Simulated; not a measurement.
## Mending a single-point calculation on TlI

System: TlI (I4mm, 2 atoms in the cell).
Method of run A: DFT, PBE, dispersion d3bj, plane waves, PAW, no spin polarisation.

The structure derives from a Materials Project entry. Some settings of this run were made unusual or wrong on purpose. Text and figures count atoms from 1; the logs count them from 0 in places.

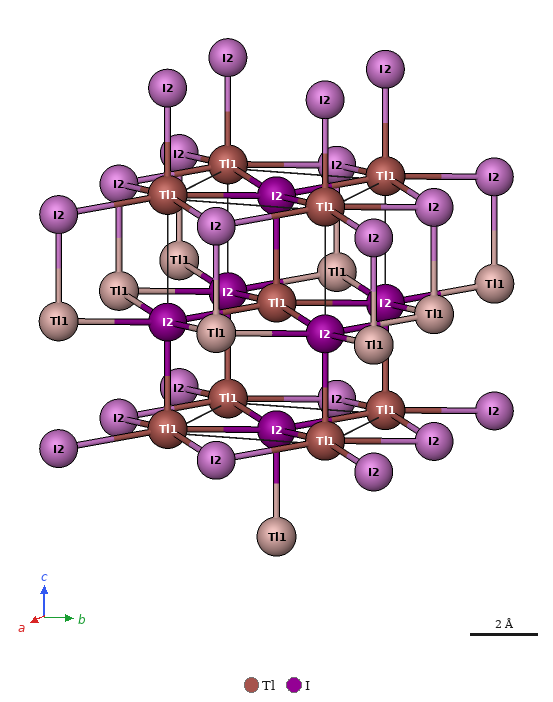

**Figure 1.** The structure as given in the input (ball-and-stick view of the cell 2 times as large as that of the calculation, set on its symmetry axes, seen slightly off an axis; neighbours outside the cell are drawn fainter; atoms are numbered from 1 in the order of the input).

## Input, run A
```yaml
crystal:
  lattice:
    - [0.0, 3.5707334973, 3.5707334973]
    - [3.5707334973, 0.0, 3.5707334973]
    - [3.5707334973, 3.5707334973, 0.0]
  atoms:
    - { symbol: Tl, position: [-0.0166832555, 0.0166832555, 0.0166832555] }
    - { symbol: I, position: [0.5268684292, 0.4731315708, 0.4731315708] }
basis:
  ecutwfc: 420
kpoints:
  mp_grid: { grid: [1, 1, 1] }
hamiltonian:
  xc: pbe
  dispersion: d3bj
scf:
  occupations: { method: gaussian, width: 0.05 }
  max_iter: 60
output:
  forces: true
  eigenvalues: true
  stress: true
```

Command:
```bash
dft run input.yaml --threads 1 --pin off --max-ram 2048MiB --backend cpu --events-out ev --progress --plain --runs-dir out
```

Hardware: 1 thread of Arm Neoverse V1, 24 GiB of memory available, shared host.

## Output, shortened to warnings, some set-up lines, iterations and results (run A)
```
WARN: dispersion: an atom stands within reach of a switch of its C6 between two reference coordination numbers of its element: through that C6 alone, e_disp changes by 0.025 eV or more while the distances to its neighbours run over a stretch of 0.05 Å that contains this geometry (sites counted from 0 in the run's list of atoms or, in a supercell that it derives, in that cell's: here a list of 2) …
Basis set: ecut = 420 eV, 1807 PW (Γ), exchange–correlation on 72×72×72 points (8 copies of the dense FFT grid, shifted against one another)
Symmetry: 8 space group operations
k-points: 1
Initial density: superposition of atomic densities (neutral atoms: chi_scale 0, normalization atom), corrected by the library's trained network
[...]
SCF iter   1: F=—  HF=-18957.368957 eV  |F-HF|=—  |Δ(HF+E_count)|=         —  Δρ=1.52e-2  dr2=6.34e-1  ethr=1.77e-3  ⟨swp⟩=6.0  Hψ=92  notcnv=0
SCF iter   2: F=—  HF=-18957.189444 eV  |F-HF|=—  |Δ(HF+E_count)|=   1.80e-1  Δρ=6.27e-3  dr2=5.26e-2  ethr=1.77e-3  ⟨swp⟩=3.0  Hψ=40  notcnv=0
SCF iter   3: F=—  HF=-18957.187219 eV  |F-HF|=—  |Δ(HF+E_count)|=   2.22e-3  Δρ=2.51e-3  dr2=7.51e-3  ethr=1.75e-4  ⟨swp⟩=4.0  Hψ=48  notcnv=0
SCF iter   4: F=—  HF=-18957.191836 eV  |F-HF|=—  |Δ(HF+E_count)|=   4.62e-3  Δρ=4.91e-4  dr2=2.62e-4  ethr=2.50e-5  ⟨swp⟩=2.0  Hψ=27  notcnv=0
SCF iter   5: F=—  HF=-18957.191876 eV  |F-HF|=—  |Δ(HF+E_count)|=   4.01e-5  Δρ=1.07e-4  dr2=1.12e-5  ethr=8.75e-7  ⟨swp⟩=2.0  Hψ=29  notcnv=0
SCF iter   6: F=—  HF=-18957.191853 eV  |F-HF|=—  |Δ(HF+E_count)|=   2.31e-5  Δρ=2.44e-5  dr2=4.07e-7  ethr=3.73e-8  ⟨swp⟩=2.0  Hψ=34  notcnv=0
SCF iter   7: F=-18957.191853 eV  HF=-18957.191853 eV  |F-HF|=5.08e-8  |Δ(HF+E_count)|=   1.13e-7  Δρ=9.63e-6  dr2=9.61e-8  ethr=3.33e-10  ⟨swp⟩=7.0  Hψ=93  notcnv=0
SCF 1 converged in 7 iterations: F = -18957.191853 eV  dr2 = 9.61e-8
SCF converged after 7 iterations
Free energy (F): -18957.191853 eV
Harris-Foulkes:  -18957.191853 eV  (|F-HF|=5.08e-8)
Internal energy: -18957.191853 eV  (E = F + TS)
E sigma→0 (E₀):  -18957.191853 eV
Fermi energy:    6.336282 eV
--- Per-component energies (eV) ---
  E_band       = -440.399139
  E_kinetic    = 525.141832
  E_local      = -3314.782312  (includes V_loc(G=0)·N_el)
  E_nonlocal   = 226.425266
  E_hartree    = 1540.591495
  E_xc         = -360.119662
  E_vxc        = -271.988948  (∫ρ·V_xc dr)
  E_paw        = -14978.577249  (= ΣΔE_a)
  E_vpaw       = -686.378381  (= ΣTr[D̂ρ^β])
  E_aug_tail   = 0.000019  (compensation charges beyond the density's cutoff)
  E_ewald      = -2595.370775
  E_disp       = -0.500467  (pairwise vdW)
  E_smearing   = -0.000000  (= −TS)
  E_closure    = -0.000000  (closes the sum)
  Σ components = -18957.191853   (vs F -18957.191853, Δ=0.00e0)
--- Forces (eV/Å), atoms counted from 1 ---
  atom   1  Tl    -0.75379806     0.00000000    -0.00000000
  atom   2  I      0.75347844     0.00000000     0.00000000
  max |Σ_I F_I| component: 3.20e-4 eV/Å
--- Stress (GPa, compression-positive) ---
        6.007317       0.000000       0.000000
        0.000000       5.698916       0.000000
        0.000000       0.000000       5.698916
  P = ⅓ Tr σ = 5.8017 GPa (58.017 kbar)
```

> What went wrong, and how is the input to be mended?

The input was spoiled on purpose: one k-point for a small cell (`kpoints.mp_grid.grid`). One point cannot sample the zone of a small cell. The program still converged; that alone doesn't make its numbers results for the intended system.

A run of the same system that converges differs from this input as follows (lines with − go, lines with + come):
```diff
-  mp_grid: { grid: [1, 1, 1] }
+  mp_grid: { grid: [8, 8, 8] }
-  max_iter: 60
```

## Output, shortened to warnings, some set-up lines, iterations and results (run B)
```
WARN: dispersion: an atom stands within reach of a switch of its C6 between two reference coordination numbers of its element: through that C6 alone, e_disp changes by 0.025 eV or more while the distances to its neighbours run over a stretch of 0.05 Å that contains this geometry (sites counted from 0 in the run's list of atoms or, in a supercell that it derives, in that cell's: here a list of 2) …
Basis set: ecut = 420 eV, 1807 PW (Γ), exchange–correlation on 72×72×72 points (8 copies of the dense FFT grid, shifted against one another)
Symmetry: 8 space group operations
k-points: 59 of 512 (time reversal used)
Initial density: superposition of atomic densities (neutral atoms: chi_scale 0, normalization atom), corrected by the library's trained network
[...]
SCF iter   1: F=—  HF=-18958.898107 eV  |F-HF|=—  |Δ(HF+E_count)|=         —  Δρ=6.61e-4  dr2=5.89e-4  ethr=1.77e-3  ⟨swp⟩=6.9  Hψ=6086  notcnv=0
SCF iter   2: F=—  HF=-18958.897245 eV  |F-HF|=—  |Δ(HF+E_count)|=   8.61e-4  Δρ=4.62e-4  dr2=2.93e-4  ethr=1.96e-6  ⟨swp⟩=2.9  Hψ=2771  notcnv=0
SCF iter   3: F=—  HF=-18958.897209 eV  |F-HF|=—  |Δ(HF+E_count)|=   3.64e-5  Δρ=1.83e-4  dr2=1.85e-5  ethr=9.77e-7  ⟨swp⟩=2.0  Hψ=1721  notcnv=0
SCF iter   4: F=—  HF=-18958.897236 eV  |F-HF|=—  |Δ(HF+E_count)|=   2.70e-5  Δρ=6.88e-5  dr2=2.48e-6  ethr=6.18e-8  ⟨swp⟩=2.1  Hψ=2008  notcnv=0
SCF iter   5: F=—  HF=-18958.897243 eV  |F-HF|=—  |Δ(HF+E_count)|=   7.37e-6  Δρ=1.44e-5  dr2=2.25e-7  ethr=8.27e-9  ⟨swp⟩=2.0  Hψ=1711  notcnv=0
SCF iter   6: F=-18958.897244 eV  HF=-18958.897244 eV  |F-HF|=3.52e-8  |Δ(HF+E_count)|=   3.37e-7  Δρ=3.47e-6  dr2=1.48e-8  ethr=3.33e-10  ⟨swp⟩=7.0  Hψ=5515  notcnv=0
SCF 1 converged in 6 iterations: F = -18958.897244 eV  dr2 = 1.48e-8
SCF converged after 6 iterations
Free energy (F): -18958.897244 eV
Harris-Foulkes:  -18958.897244 eV  (|F-HF|=3.52e-8)
Internal energy: -18958.897244 eV  (E = F + TS)
E sigma→0 (E₀):  -18958.897244 eV
Fermi energy:    5.206863 eV
--- Per-component energies (eV) ---
  E_band       = -456.375486
  E_kinetic    = 519.604573
  E_local      = -3298.402096  (includes V_loc(G=0)·N_el)
  E_nonlocal   = 227.057763
  E_hartree    = 1525.703434
  E_xc         = -358.742880
  E_vxc        = -270.156373  (∫ρ·V_xc dr)
  E_paw        = -14978.246814  (= ΣΔE_a)
  E_vpaw       = -685.888382  (= ΣTr[D̂ρ^β])
  E_aug_tail   = 0.000019  (compensation charges beyond the density's cutoff)
  E_ewald      = -2595.370775
  E_disp       = -0.500467  (pairwise vdW)
  E_smearing   = -0.000000  (= −TS)
  E_closure    = -0.000000  (closes the sum)
  Σ components = -18958.897244   (vs F -18958.897244, Δ=0.00e0)
--- Forces (eV/Å), atoms counted from 1 ---
  atom   1  Tl    -0.23534286     0.00000000     0.00000000
  atom   2  I      0.23528818    -0.00000000     0.00000000
  max |Σ_I F_I| component: 5.47e-5 eV/Å
--- Stress (GPa, compression-positive) ---
        0.650763       0.000000       0.000000
        0.000000      -0.094995       0.000000
        0.000000       0.000000      -0.094995
  P = ⅓ Tr σ = 0.1536 GPa (1.536 kbar)
```

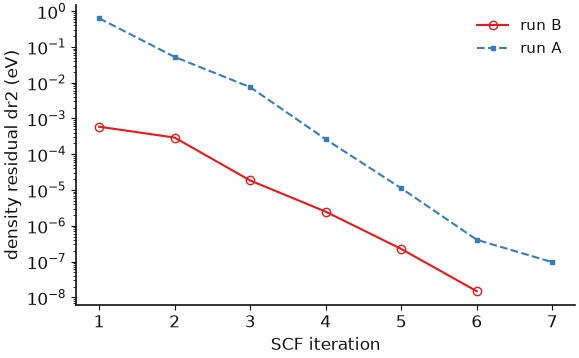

**Figure 2.** Convergence of the two runs: density residual dr2 against the SCF iteration. Run B takes 6 iterations in all, and run A takes 7.

## The two runs side by side

| quantity | run A | run B |
| --- | --- | --- |
| outcome | converged | converged |
| free energy per atom (eV) | −9478.5959 | −9479.4486 |
| gap on the mesh (eV) | 5.43 | 2.31 |
| pressure (GPa) | 5.80 | 0.15 |
| largest force (eV/Å) | 0.754 | 0.235 |
| SCF iterations | 7 | 6 |
| irreducible k-points | 1 | 59 |
| plane waves at Γ | 1807 | 1807 |
| wall time (shared host) | 0.67 s | 9.7 s |

The free energy of run B is 852.7 meV per atom lower, which comes mainly from the change of mesh; a solver setting shouldn't move a converged energy. The gap on the mesh goes from 5.43 to 2.31 eV. The pressure goes from 5.80 to 0.15 GPa. The largest force goes from 0.754 to 0.235 eV/Å. The SCF takes 6 iterations against 7. The irreducible k-points go from 1 to 59.

Notes on run B: Spin–orbit coupling is left out, which matters for Tl.
